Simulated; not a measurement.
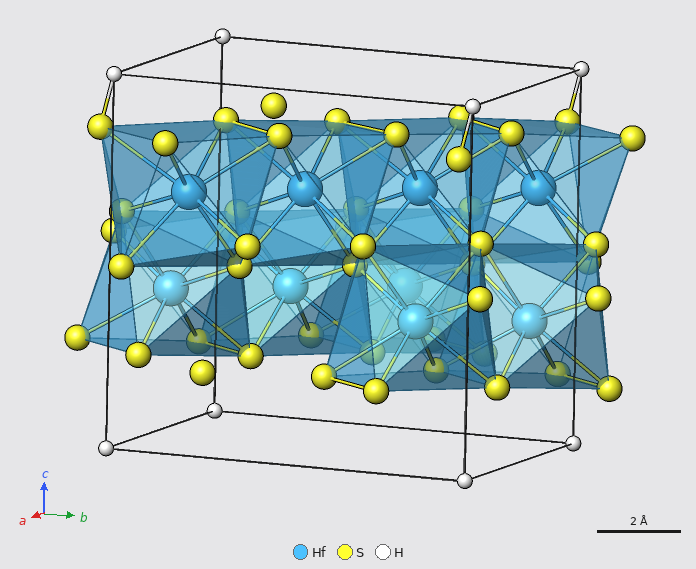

Polyhedral representation of a periodic structure, projected slightly off an axis. Lines trace the edges of the simulation cell. A few atoms beyond the faces are included. Cell: a = 8.736 Å, b = 8.736 Å, c = 9.079 Å, α = 94.08°, β = 94.08°, γ = 109.55°.

Give a description of the structure.

Composition: Hf₈HS₂₄. No symmetry beyond translations is left (P1). It has 33 atoms to the cell (8 Hf, 1 H, 24 S).

Origin of the cell: a structure listed in the Materials Project, repeated into a supercell with a point defect put in. The atoms were relaxed in a fixed cell with the program, DFT PBEsol, scalar-relativistic, plane waves, PAW.

Time and hardware: the PBEsol relaxation behind this (33 atoms in its input) took 5.8 min on 4 threads of Arm Neoverse V2, with a peak memory of 2.7 GiB. The host was shared, so the time is rough. The program was a development build.
